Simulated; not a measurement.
## Geometry relaxation, with input and output: Mo₂Si₄H

System: Mo₂Si₄H (slab, 7 atoms in the cell).
Method: DFT, PBE, plane waves, PAW, PAW set soft_1, no spin polarisation.

The structure derives from an entry of the Crystallography Open Database. The input holds or restrains some coordinates. Forces given for the steps count only the free coordinates. Figures and captions count atoms from 1; the log counts them from 0 in places.

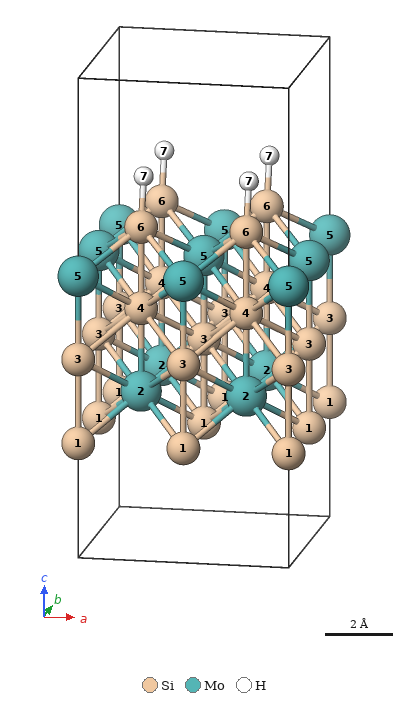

Fig. 1: The input geometry (ball-and-stick view of the 2 × 2 repeat of the cell, with the vacuum cut short, seen slightly off an axis; atoms are numbered from 1 in the order of the input). An atom can appear more than once, as a periodic image.

Input file:
```yaml
crystal:
  lattice:
    - [3.2169717406, 0.0, 0.0]
    - [0.0, 3.2169717406, 0.0]
    - [0.0, 0.0, 21.8787970309]
  atoms:
    - { symbol: Si, position: [0.0, 0.0, 0.1828254083] }
    - { symbol: Mo, position: [0.5, 0.5, 0.2421667771] }
    - { symbol: Si, position: [0.0, 0.0, 0.301508146] }
    - { symbol: Si, position: [0.5, 0.5, 0.359365994] }
    - { symbol: Mo, position: [0.0, 0.0, 0.4192862009] }
    - { symbol: Si, position: [0.5, 0.5, 0.4743769512] }
    - { symbol: H, position: [0.5, 0.625, 0.5415137225] }
basis:
  precision: f64
kpoints:
  mp_grid: { grid: [4, 4, 1] }
hamiltonian:
  xc: pbe
  pseudopotentials: { kind: paw, paw: { folder: soft_1 } }
scf:
  occupations: { method: gaussian, width: 0.1 }
  eigensolver: { kind: davidson }
output:
  forces: true
  eigenvalues: true
relax:
  adjacent_minimum: "off"
  f_tol: 0.025
  max_steps: 16
  constraints: [{ sites: [0, 1, 2, 3, 4, 5] }, { sites: [6], fix: xy }]
efield:
  axis: 3
  dipole_correction: true
  ramp_width: 0.04
```

Machine: 1 thread of Arm Neoverse N1, 98 GiB of memory available, shared host.

Launch command:
```bash
dft run input.yaml --threads 1 --pin off --max-ram 3072MiB --backend cpu --events-out ev --progress --plain --runs-dir out
```

The program's output:
```
The last accepted step is kept in [file] (removed where the run ends without a failure and the disk answers)
Engine: dft, aarch64-unknown-linux-gnu
Pseudopotentials: kind: paw
Pseudopotential: Si, paw, valence charge 4, recommended cutoff 420 eV (normal), [file]
Pseudopotential: Mo, paw, valence charge 14, recommended cutoff 420 eV (normal), [file]
Pseudopotential: H, paw, valence charge 1, recommended cutoff 420 eV (normal), [file]
Functional definition: PBE
  parameter kappa = 0.804
  parameter beta = 0.06672455060314922
  exchange = pbe_x(kappa = kappa, mu = beta*pi^2/3)
  correlation = pbe_c(beta = beta)
Crystal: 7 atoms, lattice volume = 226.422 Å³
Basis set: ecut = 420 eV, 4441 PW (Γ), exchange–correlation on 48×48×300 points (8 copies of the dense FFT grid, shifted against one another)
Bands: 30, of which v1, the nominal top of the filled ones, is band 23 counted from 1 (22 counted from 0)
Symmetry: 2 space group operations
Space group: Pm (ITA 6), of the structure as read, at distance tolerance 6.1e-5 Å
k-points: 9 of 16 (time reversal used)
Non-local potential: Si, projectors of the file, l = 0: 2, l = 1: 2, l = 2: 1
Non-local potential: Mo, projectors of the file, l = 0: 3, l = 1: 2, l = 2: 2, l = 3: 1
Non-local potential: H, projectors of the file, l = 0: 2, l = 1: 1
PAW form: soft (Blöchl's): semilocal exchange-correlation on the pseudo side does not see the compensation charge
PAW one-centre angular grid: Si, 110 points (default); XC on 64 Gauss nodes
PAW one-centre angular grid: Mo, 590 points (default); XC on 64 Gauss nodes
PAW one-centre angular grid: H, 110 points (default); XC on 64 Gauss nodes
Initial density: superposition of atomic densities (neutral atoms: chi_scale 0, normalization atom)
Initial wavefunctions: pseudopotential atomic-orbital guess
Functional: x = pbe(κ = 0.804, μ = 0.2195149727645171), c = pbe(β = 0.06672455060314922)
iter 1 solved again at ethr=2.77e-2 eV; its pass at ethr=1.00e-1 eV (dr2=1.25e1 eV) is discarded
SCF iter   1: F=—  HF=-12473.960304 eV  |F-HF|=—  |Δ(HF+E_count)|=         —  Δρ=5.14e-2  dr2=1.24e1  ethr=2.77e-2  p=0.000 e·Å  D=1.33e-7 V/Å  ΔV_dip=-0.00 eV  dr2_dipole=9.61e-1  V_vac-E_F(+/−)=6.56/6.56 eV  ⟨swp⟩=2.4  Hψ=1405  notcnv=0
efield: sawtooth ramp at fractional position 0.8422 (placed from the atoms, in the widest stretch of the axis that holds none; the zero of the levels goes with the place), width 0.0400; the density the first Hamiltonian is built on has a dipole p = 0.000 e·Å; the dipole correction subtracts the counter field D = 1.33e-7 V/Å, which shifts the + side's vacuum level by -0.00 eV against the − side's; the planar-averaged density in the ramp window peaks in size at 1.1e-6 e/Å³
preconditioner: auto → LDOS  [metal: Δε(μ)=0.050 eV  Ē_g=7.294 eV  σ=0.100 eV  W_gap=0.27  n_scr=34 (ndim 8)  ℏωp=13.3 eV  f_vac=0.505  D(μ)=4.22/eV (n_scr^D=12)  β→1.0]
SCF iter   2: F=—  HF=-12474.519633 eV  |F-HF|=—  |Δ(HF+E_count)|=   5.59e-1  Δρ=6.28e-2  dr2=5.52e1  ethr=2.77e-2  p=0.062 e·Å  D=4.93e-2 V/Å  ΔV_dip=-1.08 eV  dr2_dipole=1.72e1  V_vac-E_F(+/−)=4.73/5.80 eV  ⟨swp⟩=5.1  Hψ=813  notcnv=0  defer=2  recentre
iter 3 solved again at ethr=2.59e-3 eV; its pass at ethr=2.77e-2 eV (dr2=1.17e0 eV) is discarded
SCF iter   3: F=—  HF=-12471.754971 eV  |F-HF|=—  |Δ(HF+E_count)|=    2.76e0  Δρ=1.75e-2  dr2=1.19e0  ethr=2.59e-3  p=-0.002 e·Å  D=-1.64e-3 V/Å  ΔV_dip=0.04 eV  dr2_dipole=1.76e-1  V_vac-E_F(+/−)=5.36/5.32 eV  ⟨swp⟩=4.7  Hψ=1252  notcnv=0  defer=8
SCF iter   4: F=—  HF=-12471.601618 eV  |F-HF|=—  |Δ(HF+E_count)|=   1.53e-1  Δρ=7.14e-3  dr2=4.88e-1  ethr=2.59e-3  p=0.004 e·Å  D=3.38e-3 V/Å  ΔV_dip=-0.07 eV  dr2_dipole=1.37e-1  V_vac-E_F(+/−)=4.72/4.80 eV  ⟨swp⟩=4.3  Hψ=657  notcnv=0  defer=8
SCF iter   5: F=—  HF=-12471.554684 eV  |F-HF|=—  |Δ(HF+E_count)|=   4.69e-2  Δρ=1.58e-3  dr2=2.50e-2  ethr=1.08e-3  p=-0.011 e·Å  D=-8.41e-3 V/Å  ΔV_dip=0.18 eV  dr2_dipole=9.29e-3  V_vac-E_F(+/−)=4.72/4.54 eV  ⟨swp⟩=3.9  Hψ=616  notcnv=0  defer=9
SCF iter   6: F=—  HF=-12471.555837 eV  |F-HF|=—  |Δ(HF+E_count)|=   1.15e-3  Δρ=6.58e-4  dr2=3.57e-3  ethr=5.56e-5  p=-0.018 e·Å  D=-1.46e-2 V/Å  ΔV_dip=0.32 eV  dr2_dipole=1.23e-3  V_vac-E_F(+/−)=4.75/4.43 eV  ⟨swp⟩=4.2  Hψ=607  notcnv=0  defer=5
SCF iter   7: F=—  HF=-12471.556126 eV  |F-HF|=—  |Δ(HF+E_count)|=   2.89e-4  Δρ=2.12e-4  dr2=1.51e-4  ethr=7.93e-6  p=-0.020 e·Å  D=-1.63e-2 V/Å  ΔV_dip=0.36 eV  dr2_dipole=2.81e-6  V_vac-E_F(+/−)=4.77/4.41 eV  ⟨swp⟩=3.4  Hψ=529  notcnv=0  defer=4
SCF iter   8: F=—  HF=-12471.556185 eV  |F-HF|=—  |Δ(HF+E_count)|=   5.90e-5  Δρ=6.31e-5  dr2=4.30e-5  ethr=3.36e-7  p=-0.021 e·Å  D=-1.68e-2 V/Å  ΔV_dip=0.37 eV  dr2_dipole=7.56e-6  V_vac-E_F(+/−)=4.77/4.41 eV  ⟨swp⟩=4.6  Hψ=674  notcnv=0  defer=2
SCF iter   9: F=-12471.556183 eV  HF=-12471.556193 eV  |F-HF|=9.81e-6  |Δ(HF+E_count)|=   8.09e-6  Δρ=3.00e-5  dr2=1.01e-5  ethr=9.55e-8  p=-0.021 e·Å  D=-1.70e-2 V/Å  ΔV_dip=0.37 eV  dr2_dipole=2.68e-6  V_vac-E_F(+/−)=4.77/4.40 eV  ⟨swp⟩=2.8  Hψ=502  notcnv=0
the search or the solves at the SCF's close seem to have found levels that the self-consistency loop had missed (the run counts 2). By its estimate they hold under 1e-12 electrons; where the run keeps them, the occupations were computed again with them
SCF 1 converged in 9 iterations: F = -12471.556183 eV  dr2 = 1.01e-5
  Residual-converged pass: ⟨swp⟩=4.9  Hψ=766  notcnv=0  max |occ|·‖R‖ = 8.3e-5 eV (tolerance 8.3e-5 eV)  dr2=1.01e-5  dr2_onsite=1.21e-7  max |Δocc| = 4.1e-9
  greatest PAW one-centre occupation: 0.999 electrons in one spin orbital (limit 2), on the Mo atom at site 4 (counted from 0), in its partial waves of l = 0
relax step   1: F+E_penalty+E_count = -12471.55618320 eV  Δ(F+E_penalty+E_count) = +0.000e0 eV  max|allowed force component| = 4.240e-2 eV/Å  Δτ_max = 0.0000 Å  (9 SCF iters, dr2 threshold 1.56e-5 eV, accepted)
Initial density: handed on by an earlier stage of this run
Initial wavefunctions: those handed on with the density
iter 1 solved again at ethr=1.29e-8 eV; its pass at ethr=1.00e-1 eV (dr2=5.81e-6 eV) is discarded
SCF iter   1: F=—  HF=-12471.556230 eV  |F-HF|=—  |Δ(HF+E_count)|=         —  Δρ=9.72e-5  dr2=1.98e-5  ethr=1.29e-8  p=-0.021 e·Å  D=-1.70e-2 V/Å  ΔV_dip=0.37 eV  dr2_dipole=1.02e-6  V_vac-E_F(+/−)=4.77/4.40 eV  ⟨swp⟩=4.8  Hψ=945  notcnv=0
efield: sawtooth ramp at fractional position 0.8422 (handed on by an earlier solve), width 0.0400; the density the first Hamiltonian is built on has a dipole p = -0.021 e·Å; the dipole correction subtracts the counter field D = -1.70e-2 V/Å, which shifts the + side's vacuum level by +0.37 eV against the − side's; the planar-averaged density in the ramp window peaks in size at 6.3e-7 e/Å³
eigensolver tolerance schedule calibrated: the retry pair's looser diagonalisation under-reported the residual by θ = 0.71 (0.10/decade); ethr = c·dr2/N_el runs at the constant in force after the calibration composes with the one it found (an armed cap, an earlier calibration), c = 9.5e-2
preconditioner: auto → LDOS  [insulator: Δε(μ)=0.358 eV  Ē_g=6.857 eV  σ=0.100 eV  W_gap=0.72  n_scr=34 (ndim 8)  ℏωp=13.3 eV  f_vac=0.525  D(μ)=2.28/eV (n_scr^D=8)  ε∞_Penn≈4.8  β→1.0]
SCF iter   2: F=—  HF=-12471.556256 eV  |F-HF|=—  |Δ(HF+E_count)|=   2.65e-5  Δρ=4.42e-5  dr2=1.07e-5  ethr=1.29e-8  p=-0.021 e·Å  D=-1.67e-2 V/Å  ΔV_dip=0.36 eV  dr2_dipole=3.81e-7  V_vac-E_F(+/−)=4.77/4.40 eV  ⟨swp⟩=4.2  Hψ=704  notcnv=0
SCF iter   3: F=—  HF=-12471.556254 eV  |F-HF|=—  |Δ(HF+E_count)|=   1.82e-6  Δρ=1.55e-5  dr2=1.64e-6  ethr=1.29e-8  p=-0.021 e·Å  D=-1.68e-2 V/Å  ΔV_dip=0.37 eV  dr2_dipole=3.65e-8  V_vac-E_F(+/−)=4.77/4.40 eV  ⟨swp⟩=4.0  Hψ=610  notcnv=0
iter 4 solved again at ethr=1.41e-10 eV; its pass at ethr=3.45e-9 eV (dr2=6.71e-8 eV) is discarded
SCF iter   4: F=-12471.556254 eV  HF=-12471.556254 eV  |F-HF|=4.40e-8  |Δ(HF+E_count)|=   4.39e-8  Δρ=3.44e-6  dr2=5.00e-8  ethr=1.41e-10  p=-0.021 e·Å  D=-1.68e-2 V/Å  ΔV_dip=0.37 eV  dr2_dipole=9.46e-11  V_vac-E_F(+/−)=4.77/4.40 eV  ⟨swp⟩=4.2  Hψ=1077  notcnv=0
eigensolver tolerance schedule: the retry pair's looser diagonalisation over-reported the residual by 0.34 of it (diagonalisation noise at 0.36 of the residual, at the tolerance the schedule requests for it); recorded, not acted on — ethr = c·dr2/N_el stays at c = 9.5e-2
SCF 2 converged in 4 iterations: F = -12471.556254 eV  dr2 = 5.00e-8
  Residual-converged pass: ⟨swp⟩=4.0  Hψ=628  notcnv=0  max |occ|·‖R‖ = 6.0e-6 eV (tolerance 6.7e-6 eV)  dr2=4.77e-8  dr2_onsite=7.46e-10  max |Δocc| = 4.5e-11
relax step   2: F+E_penalty+E_count = -12471.55625436 eV  Δ(F+E_penalty+E_count) = -7.116e-5 eV  max|allowed force component| = 1.284e-2 eV/Å  Δτ_max = 0.0022 Å  (4 SCF iters, accepted)
```

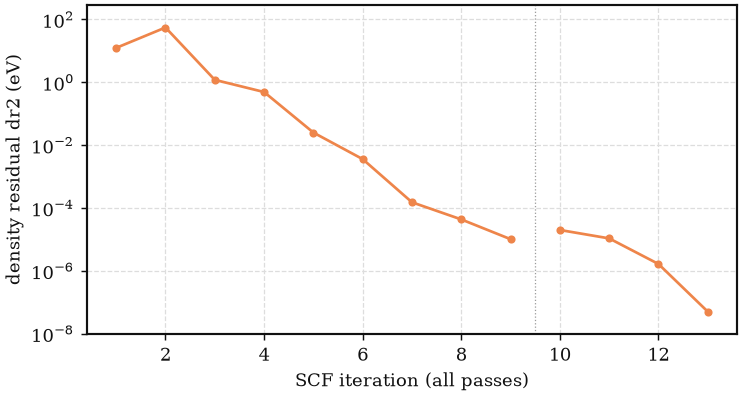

Fig. 2: Convergence of the self-consistent field: density residual dr2 against the SCF iteration. The dotted lines part the SCF passes of the relaxation: geometry steps, rejected trials and re-solves on a re-selected basis. The passes take 9 and 4 iterations.

```
SCF converged after 4 iterations
Free energy (F): -12471.556254 eV
Harris-Foulkes:  -12471.556254 eV  (|F-HF|=4.40e-8)
Internal energy: -12471.544834 eV  (E = F + TS)
E sigma→0 (E₀):  -12471.550544 eV
Entropy (-TS):   -0.011420 eV (-1.631 meV/atom)
Fermi energy:    2.850490 eV
Dipole field:    D = -0.016792 V/Å  (p = -0.021012 e·Å, saw-weighted, corrected)
Work function:   Φ+ = 4.7694 eV   Φ− = 4.4020 eV
Levels:          The Fermi level and band energies are counted from a zero that moves with the ramp; work functions are not
--- Per-component energies (eV) ---
  E_band       = -664.774136
  E_kinetic    = 1029.424117
  E_local      = -29585.222885  (includes V_loc(G=0)·N_el)
  E_nonlocal   = 387.640126
  E_hartree    = 14238.601982
  E_xc         = -590.660635
  E_vxc        = -646.653650  (∫ρ·V_xc dr)
  E_paw        = -8470.546057  (= ΣΔE_a)
  E_vpaw       = -326.708264  (= ΣTr[D̂ρ^β])
  E_aug_tail   = -0.000696  (compensation charges beyond the density's cutoff)
  E_efield     = 0.000176  (sawtooth field / dipole correction)
  E_vefield    = -0.449265  (∫n·V_field dr)
  E_ewald      = 10519.219036
  E_smearing   = -0.011420  (= −TS)
  E_closure    = -0.000000  (closes the sum)
  Σ components = -12471.556254   (vs F -12471.556254, Δ=0.00e0)
--- Forces (eV/Å), atoms counted from 1 ---
  atom   1  Si     0.00000000    -0.02614206     0.35938878
  atom   2  Mo     0.00000000     0.03315968     0.01030408
  atom   3  Si     0.00000000    -0.01098667    -0.38021645
  atom   4  Si     0.00000000     0.01666371    -0.31781640
  atom   5  Mo     0.00000000     0.38573072    -1.01367351
  atom   6  Si     0.00000000     0.15525355     1.35483250
  atom   7  H      0.00000000    -0.55369556    -0.01284431
  max |Σ_I F_I| component: 2.53e-5 eV/Å
--- Band table (eV; the first three rows and the last of 9) ---
  k-point 0: bands = ["-57.9299", "-57.8578", "-32.0404", "-32.0365", "-32.0046", "-31.9707", "-31.9366", "-31.9335", "-10.1014", "-7.9603", "-6.5751", "-4.1585", "-2.5612", "-0.5751", "-0.2354", "0.5789", "0.5900", "0.7702", "1.3190", "2.0446", "2.0601", "3.0801", "3.3181", "3.7381", "3.8006", "3.8228", "5.5765", "5.5906", "6.6036", "6.8215"]
  k-point 1: bands = ["-57.9213", "-57.8493", "-32.1644", "-32.0581", "-32.0243", "-31.9889", "-31.9568", "-31.9217", "-9.2125", "-7.0724", "-5.9664", "-4.0625", "-2.5535", "-1.7826", "-0.7301", "-0.3135", "0.6494", "0.7718", "0.9081", "1.2694", "1.6905", "1.7534", "2.4129", "3.4456", "3.9032", "4.4346", "5.8052", "6.0277", "6.7067", "7.3328"]
  k-point 2: bands = ["-57.9127", "-57.8408", "-32.2858", "-32.1771", "-32.0121", "-31.9733", "-31.9429", "-31.9099", "-6.9170", "-6.7783", "-5.5285", "-4.8873", "-2.9047", "-2.7206", "-1.3659", "-0.5112", "0.1131", "0.1287", "0.4245", "0.9393", "1.1348", "2.4045", "2.4783", "2.5329", "4.9260", "5.0376", "6.4851", "6.8184", "6.8769", "6.9415"]
  k-point 8: bands = ["-57.8960", "-57.8243", "-32.2469", "-32.2430", "-32.1399", "-32.1367", "-31.9469", "-31.9168", "-6.4759", "-6.0187", "-3.5537", "-3.5507", "-3.0348", "-2.3648", "-1.4808", "-0.9539", "-0.8463", "-0.5287", "-0.4758", "0.9066", "1.0891", "1.0913", "3.1179", "3.8490", "5.0075", "5.1348", "5.2881", "6.6406", "6.6485", "6.9191"]
--- Relaxed structure (2 steps of the walk, 2 accepted, 0 SCFs on fresh bases) ---
  F+E_penalty+E_count = -12471.55625436 eV   max|allowed force component| = 1.284e-2 eV/Å
  atoms:
    - { symbol: Si, position: [0.0, 0.0, 0.18282540829999996] }
    - { symbol: Mo, position: [0.5, 0.5, 0.24216677709999998] }
    - { symbol: Si, position: [0.0, 0.0, 0.3015081459999999] }
    - { symbol: Si, position: [0.5, 0.5, 0.35936599399999997] }
    - { symbol: Mo, position: [0.0, 0.0, 0.4192862008999999] }
    - { symbol: Si, position: [0.5, 0.5, 0.47437695119999995] }
    - { symbol: H, position: [0.5, 0.6250000000000001, 0.5414144699310558] }
```

Trajectory as extended XYZ (Å, eV, eV/Å), 2 frames, from step=1 to step=2:
```
7
Lattice="3.2170 0.0000 0.0000 0.0000 3.2170 0.0000 0.0000 0.0000 21.8788" Properties=species:S:1:pos:R:3:forces:R:3 step=1 energy=-12471.55618
Si    0.0000    0.0000    4.0000    0.0000  -0.0260   0.3596
Mo    1.6085    1.6085    5.2983    0.0000   0.0329   0.0098
Si    0.0000    0.0000    6.5966    0.0000  -0.0108  -0.3803
Si    1.6085    1.6085    7.8625    0.0000   0.0165  -0.3182
Mo    0.0000    0.0000    9.1735    0.0000   0.3850  -1.0124
Si    1.6085    1.6085   10.3788    0.0000   0.1623   1.3831
H     1.6085    2.0106   11.8477    0.0000  -0.5600  -0.0424
7
Lattice="3.2170 0.0000 0.0000 0.0000 3.2170 0.0000 0.0000 0.0000 21.8788" Properties=species:S:1:pos:R:3:forces:R:3 step=2 energy=-12471.55625
Si    0.0000    0.0000    4.0000    0.0000  -0.0261   0.3594
Mo    1.6085    1.6085    5.2983    0.0000   0.0332   0.0103
Si    0.0000    0.0000    6.5966    0.0000  -0.0110  -0.3802
Si    1.6085    1.6085    7.8625    0.0000   0.0167  -0.3178
Mo    0.0000    0.0000    9.1735    0.0000   0.3857  -1.0137
Si    1.6085    1.6085   10.3788    0.0000   0.1553   1.3548
H     1.6085    2.0106   11.8455    0.0000  -0.5537  -0.0128
```

Key numbers:

- outcome: converged under the restraints of the input
- electrons treated: 45
- free energy: −12471.5563 eV
- Fermi energy: 2.850 eV
- gap on the k-point mesh: none (metallic)
- final volume: 226.42 Å³
- largest force (length of the vector) at the end, held atoms and coordinates included: 1.364 eV/Å
- wall time: 30 s
- peak memory: 0.37 GiB

Settings chosen away from the usual ones: scf.eigensolver.kind set to davidson; basis.precision set to f64; kpoints.mp_grid.grid set to [4, 4, 1] (from [8, 8, 1]); basis.ecutwfc removed. These settings are looser than, or depart from, a standard set-up, so the numbers are not reference values for this system.
